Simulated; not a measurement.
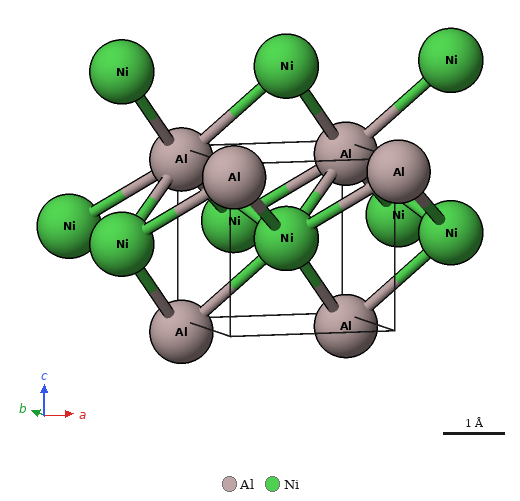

*The input geometry (ball-and-stick view of the cell of the calculation, seen slightly off an axis; bonded neighbours outside the cell are drawn too). An atom can appear more than once, as a periodic image.*

## Single-point calculation, with input and output: AlNi

- system: AlNi (2 atoms in the cell)
- method: DFT PBEsol, scalar-relativistic, plane waves, PAW, no spin polarisation

The structure derives from a Materials Project entry. It belongs to a series of runs on one base structure; here: atom 1 (Al) moved by (-0.200, -0.200) A along [1 1 0] and z. Figures and captions count atoms from 1; the log counts them from 0 in places.

Input
```yaml
crystal:
  lattice:
    - [2.0213280871, -2.0213497883, 0.0]
    - [2.0213280871, 2.0213497883, 0.0]
    - [0.0, 0.0, 2.8694088109]
  atoms:
    - { symbol: Al, position: [-3.756e-07, -0.0699641973, -0.0697007688] }
    - { symbol: Ni, position: [0.5, 0.5, 0.5] }
basis:
  ecutwfc: 420
kpoints:
  mp_grid: { grid: [20, 20, 20] }
hamiltonian:
  xc: pbesol
scf:
  occupations: { method: gaussian, width: 0.15 }
output:
  forces: true
  stress: true
  eigenvalues: true
  write_density: true
  write_potential: true
  elf: true
  volumetric_format: npy
```

Run on 2 threads of Arm Neoverse V2, 24 GiB of memory available, shared host.

Command:
```bash
dft run input.yaml --threads 2 --pin off --max-ram 5120MiB --backend cpu --events-out ev --progress --plain --runs-dir out
```

The program's output
```
Warning: 1 symmetry operations that the atoms keep within the bar at which the run's group was sought (crystal.symmetry.tolerance 1.0e-5, or twice it) were not taken beside the 1 unitary ones that the detection took (of a slab, those that keep its plane). If the more symmetric cell is meant, write the vectors of crystal.lattice to more decimals, or, with the positions in fractional coordinates, give it by lengths and angles (which lays the cell in the standard orientation, to which the deck's other Cartesian keys then refer), with the lengths that are meant to be equal typed equal, the angles likewise, and each angle that the symmetry fixes typed at its exact value (of a frozen-density pass: in the run whose state it reads). The detection then takes those 1 too, where the atoms keep them as a group. The lattice (crystal.lattice as typed, or as saved on a frozen-density pass laid at its state's geometry) misses each of them by more than the tolerance, the farthest off changing a squared length by the fraction 2.1e-5. The run does not impose them: its cell is that one, or, where this deck is also told that its lattice was moved onto its group, that cell laid onto the operations that were taken. If the cell is strained on purpose, what lies past the tolerance is rightly left out.
Engine: dft, aarch64-unknown-linux-gnu
Pseudopotentials: kind: paw
Pseudopotential: Al, paw, valence charge 3, recommended cutoff 420 eV (normal), Al.paw
Pseudopotential: Ni, paw, valence charge 18, recommended cutoff 420 eV (normal), Ni.paw
Functional definition: PBEsol
  exchange = pbesol_x
  correlation = pbesol_c
Crystal: 2 atoms, lattice volume = 23.448 Å³
Basis set: ecut = 420 eV, 461 PW (Γ), exchange–correlation on 40×40×40 points (8 copies of the dense FFT grid, shifted against one another)
Bands: 15, of which v1, the nominal top of the filled ones, is band 11 counted from 1 (10 counted from 0)
Symmetry: 1 space group operations
Space group: P1 (ITA 1), of the structure as read, at distance tolerance 2.9e-5 Å
k-points: 4004 of 8000 (time reversal used)
Non-local potential: Al, projectors of the file, l = 0: 2, l = 1: 2, l = 2: 1
Non-local potential: Ni, projectors of the file, l = 0: 3, l = 1: 2, l = 2: 3, l = 3: 1
PAW form: soft (Blöchl's): semilocal exchange-correlation on the pseudo side does not see the compensation charge
PAW frozen core: Al, regenerated for the run's functional, and the local potential with it (the file was generated under x = pbe(κ = 0.804, μ = 0.2195149727645171), c = pbe(β = 0.06672455060314922))
PAW frozen core: Ni, regenerated for the run's functional, and the local potential with it (the file was generated under x = pbe(κ = 0.804, μ = 0.2195149727645171), c = pbe(β = 0.06672455060314922))
PAW one-centre angular grid: Al, 110 points (default); XC on 64 Gauss nodes
PAW one-centre angular grid: Ni, 590 points (default); XC on 64 Gauss nodes
Initial density: superposition of atomic densities (neutral atoms: chi_scale 0, normalization atom), corrected by the library's trained network
Initial wavefunctions: pseudopotential atomic-orbital guess
Functional: x = pbesol(κ = 0.804, μ = 0.12345679012345678), c = pbesol(β = 0.046)
SCF iter   1: F=—  HF=-6330.608359 eV  |F-HF|=—  |Δ(HF+E_count)|=         —  Δρ=1.77e-2  dr2=4.20e-2  ethr=1.77e-3  ⟨swp⟩=4.4  Hψ=268330  notcnv=0
preconditioner: auto → none  [metal: Δε(μ)=0.003 eV  Ē_g=9.811 eV  σ=0.150 eV  W_gap=0.01  n_scr=6 (ndim 8)  ℏωp=27.6 eV  f_vac=0.000  D(μ)=0.85/eV (n_scr^D=6)  sad-step TF]
SCF iter   2: F=—  HF=-6330.603091 eV  |F-HF|=—  |Δ(HF+E_count)|=   5.27e-3  Δρ=5.87e-3  dr2=5.28e-3  ethr=2.00e-4  ⟨swp⟩=1.7  Hψ=95938  notcnv=0  defer=114
SCF iter   3: F=—  HF=-6330.602493 eV  |F-HF|=—  |Δ(HF+E_count)|=   5.98e-4  Δρ=9.08e-4  dr2=1.34e-4  ethr=2.51e-5  ⟨swp⟩=1.0  Hψ=59084  notcnv=0  defer=114
SCF iter   4: F=—  HF=-6330.602476 eV  |F-HF|=—  |Δ(HF+E_count)|=   1.73e-5  Δρ=6.39e-5  dr2=3.18e-7  ethr=6.39e-7  ⟨swp⟩=1.4  Hψ=67214  notcnv=0  defer=114
SCF iter   5: F=—  HF=-6330.602474 eV  |F-HF|=—  |Δ(HF+E_count)|=   1.86e-6  Δρ=1.74e-5  dr2=5.04e-8  ethr=1.52e-9  ⟨swp⟩=2.0  Hψ=98126  notcnv=0  defer=114
SCF iter   6: F=-6330.602474 eV  HF=-6330.602474 eV  |F-HF|=5.73e-11  |Δ(HF+E_count)|=   1.26e-9  Δρ=1.54e-6  dr2=2.92e-10  ethr=2.40e-10  ⟨swp⟩=6.2  Hψ=331778  notcnv=0
SCF 1 converged in 6 iterations: F = -6330.602474 eV  dr2 = 2.92e-10
  greatest PAW one-centre occupation: 1.001 electrons in one spin orbital (limit 2), on the Ni atom at site 1 (counted from 0), in its partial waves of l = 1
```

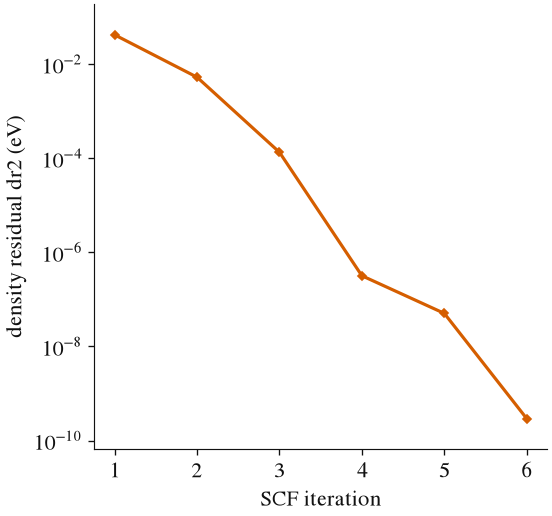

*Convergence of the self-consistent field: density residual dr2 against the SCF iteration.*

The residual falls at every step.

```
SCF converged after 6 iterations
Free energy (F): -6330.602474 eV
Harris-Foulkes:  -6330.602474 eV  (|F-HF|=5.73e-11)
Internal energy: -6330.593044 eV  (E = F + TS)
E sigma→0 (E₀):  -6330.597759 eV
Entropy (-TS):   -0.009430 eV (-4.715 meV/atom)
Fermi energy:    14.158905 eV
--- Per-component energies (eV) ---
  E_band       = -332.741249
  E_kinetic    = 313.026386
  E_local      = -4429.581659  (includes V_loc(G=0)·N_el)
  E_nonlocal   = 649.270761
  E_hartree    = 1904.673269
  E_xc         = -126.123012
  E_vxc        = -141.404635  (∫ρ·V_xc dr)
  E_paw        = -2053.149786  (= ΣΔE_a)
  E_vpaw       = -533.399278  (= ΣTr[D̂ρ^β])
  E_aug_tail   = 0.000393  (compensation charges beyond the density's cutoff)
  E_ewald      = -2588.925824
  E_core_change = 0.216428  (= ΣΔE_core)
  E_smearing   = -0.009430  (= −TS)
  E_closure    = 0.000000  (closes the sum)
  Σ components = -6330.602474   (vs F -6330.602474, Δ=0.00e0)
--- Forces (eV/Å), atoms counted from 1 ---
  atom   1  Al     0.99476326     0.99466533     1.41007202
  atom   2  Ni    -0.99476383    -0.99466593    -1.41007344
  max |Σ_I F_I| component: 1.42e-6 eV/Å
--- Stress (GPa, compression-positive) ---
        6.274161      -1.408192       4.201224
       -1.408192       6.271204       4.200877
        4.201224       4.200877       4.602146
  P = ⅓ Tr σ = 5.7158 GPa (57.158 kbar)
--- Band table (eV; the first three rows and the last of 4004) ---
  k-point 0: bands = ["-88.9050", "-49.4704", "-49.4687", "-49.4307", "2.8977", "10.7276", "10.7724", "12.4599", "12.5565", "12.5789", "19.6387", "19.8115", "19.8882", "22.4614", "22.4990"]
  k-point 1: bands = ["-88.9049", "-49.4703", "-49.4690", "-49.4310", "2.9441", "10.7332", "10.7747", "12.4482", "12.5366", "12.5720", "19.1156", "19.8726", "19.9443", "22.4984", "22.9478"]
  k-point 2: bands = ["-88.9048", "-49.4702", "-49.4698", "-49.4318", "3.0830", "10.7335", "10.7918", "12.4059", "12.4801", "12.5615", "18.0716", "20.0529", "20.1206", "22.5065", "23.8386"]
  k-point 4003: bands = ["-88.9003", "-49.4917", "-49.4893", "-49.4513", "9.9234", "9.9398", "9.9833", "13.1125", "13.1307", "15.8859", "16.0258", "16.1190", "17.6063", "18.7630", "18.9180"]
```

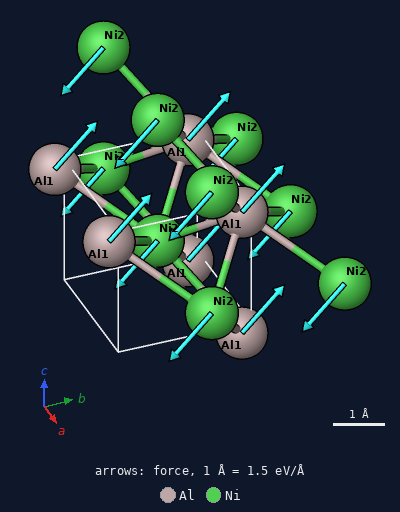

*Forces on the atoms as teal arrows (ball-and-stick view of the cell of the calculation, seen at an oblique angle; bonded neighbours outside the cell are drawn too; atoms are numbered from 1 in the order of the input).*

The largest act on Ni2 (1.99 eV/Å); Al1 (1.99 eV/Å). The geometry is not a stationary point of this energy.

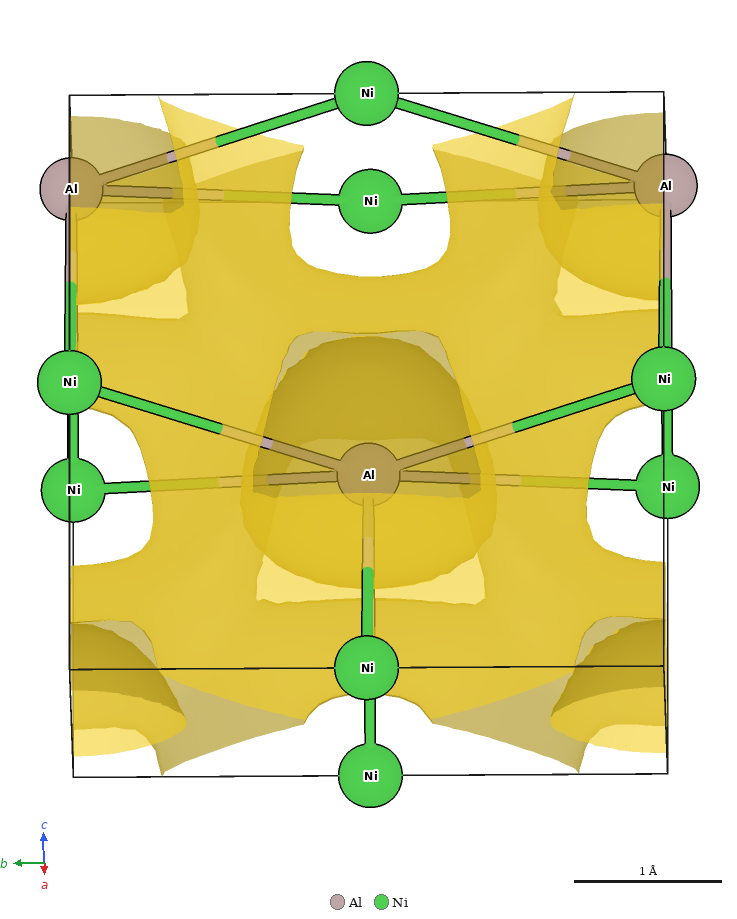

*Isosurface of the ELF at 0.4 (yellow), seen at an oblique angle. Only the valence region is drawn (cores and ρ < 0.01 e/Å³ removed). Sticks mark near contacts. The outline is the cell set on symmetry axes.*

The ELF exceeds this value in one network that runs through the whole crystal, counted in one cell of 4 atoms. Profiles from the grid: Al–Ni (2.25 Å): the ELF is about 0.40 at the midpoint (metallic bonding. Al–Ni (2.49 Å): the ELF is about 0.40 at the midpoint, which marks metallic bonding. In a PAW calculation such maps are meaningful between the atoms, not at the nuclei.

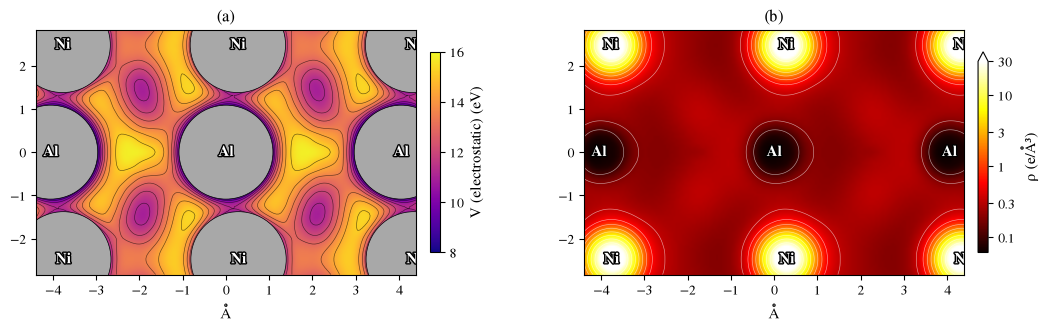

*(a) electrostatic potential (local pseudopotential plus Hartree) felt by an electron; (b) valence charge density (pseudo) on the (11̄0) plane of the conventional cell. Grey discs, where drawn, cover atomic cores.*

Atoms in the plane: Al and Ni. Al–Ni (2.50 Å): ρ at the midpoint is about 0.3 e/Å³. Away from the nuclei the density in this plane falls to 0.19 e/Å³ at its lowest. Outside the cores the potential energy rises away from the atoms and is highest about 1.5 Å from the nearest atoms; outside the discs it spans about 7 eV, and its zero is arbitrary.

Summary

```json
{"quantity": "outcome", "value": "converged"}
{"quantity": "space group (tolerance 0.01 Å)", "value": "Pm (6)"}
{"quantity": "electrons treated", "value": "21"}
{"quantity": "free energy", "value": "−6330.6025 eV"}
{"quantity": "Fermi energy", "value": "14.159 eV"}
{"quantity": "gap on the k-point mesh", "value": "none (metallic)"}
{"quantity": "pressure", "value": "5.72 GPa"}
{"quantity": "largest force (length of the vector)", "value": "1.992 eV/Å"}
{"quantity": "wall time", "value": "64 s (CPU time 2.1 min)"}
{"quantity": "peak memory", "value": "1.7 GiB"}
```

Notes

Warnings of the run: near-symmetries of the structure were not used. The run has no spin polarisation, so a magnetic state may lie lower. The cell is under a pressure of 5.7 GPa at this level, so it is not at its volume of zero pressure.
